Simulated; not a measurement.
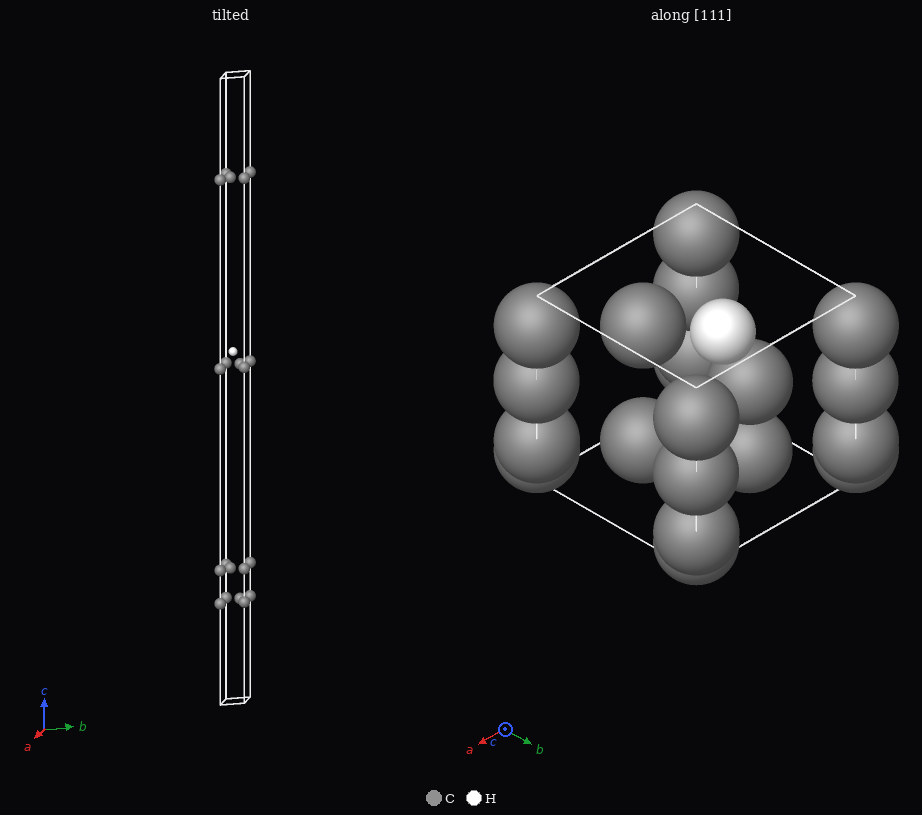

Spheres-only drawing of the structure, looking slightly off an axis and along [111]. The simulation cell is outlined; an atom on or near a face, edge or corner is repeated at each equivalent position. Cell: a = 2.465 Å, b = 2.465 Å, c = 63.440 Å, α = 90.00°, β = 90.00°, γ = 120.00°.

The material is HC$_{8}$. Content of the cell: 1 H, 8 C (Z = 1). H is coordinated by two C in a bent arrangement at about 1.4 Å.

Its origin is a structure based on an entry of the Materials Project, from which, or from its relaxed cell, a slab was cut and an adsorbate added. The atoms were relaxed in a fixed cell with DFT PBE+D3(BJ), scalar-relativistic, plane waves, PAW, but for four held in place.

Run time: the PBE+D3(BJ) relaxation behind this (9 atoms in its input) took 2.5 min of wall time on 2 threads of Intel Xeon Platinum 8259CL (Skylake/Cascade Lake), with a peak memory of 0.73 GiB. The host was shared, and the program was a development build.
